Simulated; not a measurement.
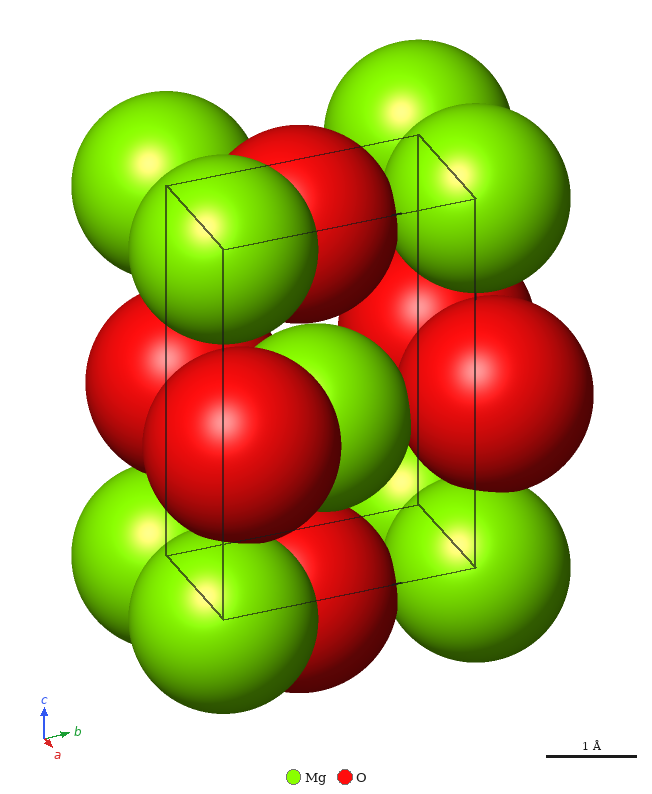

Structure drawing (space-filling), viewed slightly off an axis. The edges of the unit cell are marked.

MgO, a = 3.30 Å, b = 3.60 Å, c = 4.23 Å, α = 88.64°, β = 90.00°, γ = 117.27°.

All computed values are from the program, DFT PBE, scalar-relativistic, plane waves, PAW. Settings: wavefunction cutoff 420 eV, k-points on a 9×9×6 grid, Gaussian smearing of 0.02 eV, no spin polarisation.

Q: What is the electronic character?

A: An insulator at this level, with a gap of 3.06 eV on the k-mesh (the true edges may lie between mesh points, so the gap can be somewhat smaller).

Q: What is the pressure at this volume?

A: The computed pressure is 4.0 GPa (compressed: it would expand). The stress isn't hydrostatic: its largest component is 7.1 GPa in size.

Its origin is a structure listed in the Materials Project. The cell was then strained or its atoms displaced on purpose. It was run through an electronic-structure code as a DFT input.

At this level of theory the cell isn't at rest (force components up to 2.2 eV/Å), so its distances can differ from those at equilibrium, the more so the softer the solid.

Run time: the PBE single point behind this (4 atoms in its input) needed 11 s of wall time on one thread (processor not recorded). The program was a development build.
